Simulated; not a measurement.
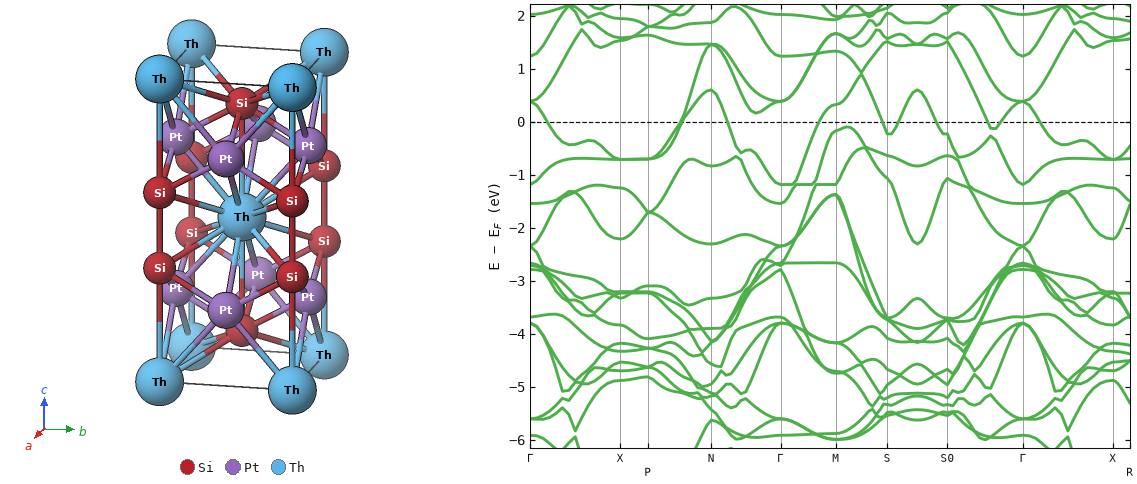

Band structure of ThSi2Pt2, space group I4/mmm, 5 atoms in the cell, beside the structure. Method: DFT with PBEsol, PAW plane waves, no spin polarisation, 9×9×9 k mesh, 420 eV cutoff, Fermi-Dirac smearing of 0.1 eV. Energies are counted from the Fermi level. The path runs straight from each named point to the next.

A metal: 2 bands cross the Fermi level along this path. At Γ the nearest levels lie 1.19 eV below and 0.38 eV above the Fermi level.

The atoms aren't at rest in this cell (largest force 0.9 eV/Å), so the relaxed material can differ. Spin-orbit coupling is left out, which matters for Th and Pt.

Run time: the run behind this (5 atoms in its input) needed 67 s on one thread (processor not recorded). The program was a development build.
